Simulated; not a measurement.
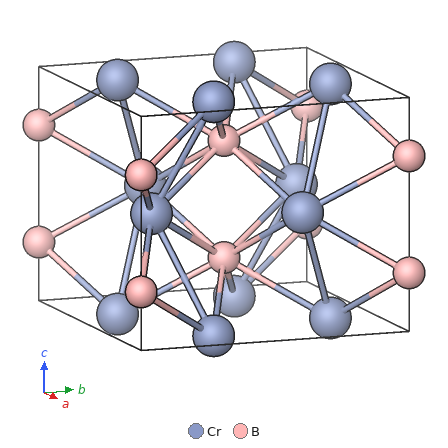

System: Cr₂B, space group I4/mcm (No. 140). The picture shows the conventional cell.

The given structure:
```xyz
6
Lattice="-2.5545 2.5545 2.1220 2.5545 -2.5545 2.1220 2.5545 2.5545 -2.1220" Properties=species:S:1:pos:R:3 pbc="T T T"
Cr    0.8483    3.4028    0.0000
Cr    1.7062    0.8483    0.0000
Cr    1.7062   -0.8483    2.1220
Cr    0.8483    1.7062    2.1220
B     0.0000    0.0000    1.0610
B     0.0000    0.0000    3.1830
```

Calculation: third-order Birch-Murnaghan fit to density functional energies at scaled volumes of the given relaxed cell, shape and atoms relaxed at each volume (as far as symmetry leaves them free); energies count from the fitted minimum; plane waves with PAW datasets, Γ-centred k mesh. Level: r2SCAN, no spin polarisation.

wave cutoff 500 eV; k mesh 12×12×12; occupations Gaussian; smearing width 0.1 eV.

Predict the energy above the minimum and pressure against volume. The volume takes the values 8.124, 8.401, 8.678, 8.955, 9.232, 9.508, 9.785, 10.155 Å³/atom.

A third-order Birch–Murnaghan fit gives V0 = 9.23 Å³/atom, B0 = 312 GPa and B′ = 4.1. The energy above the minimum is 160.8 meV/atom at volume 8.124 Å³/atom and 76.5 meV/atom at 10.155 Å³/atom; the lowest computed point is at volume 9.232 Å³/atom (0.0 meV/atom). The pressure falls from 51.86 GPa at volume 8.124 Å³/atom to −24.38 GPa at 10.155 Å³/atom, and changes sign near 9.23 Å³/atom. The solid is metallic at every point.

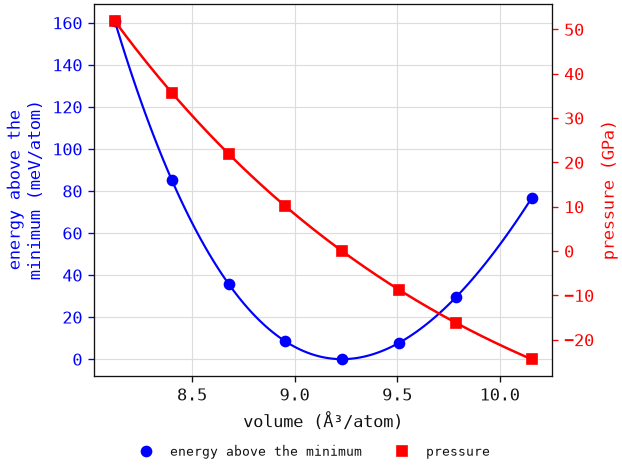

Caveats: no spin polarisation, a magnetic state may lie lower.

Wall-clock times with 6 atoms in the input, where recorded: r2SCAN cell relaxation, 83 s on one thread; r2SCAN fixed-volume relaxation (7 runs), 80 s to 2.8 min each on 1 to 2 threads. They ran on Intel Xeon Platinum 8559C (Emerald Rapids) or Intel Xeon at 2.5 GHz (Skylake/Cascade Lake). The times give a sense of scale, and aren't a controlled comparison. The hosts were shared with other jobs. The program was a development build.
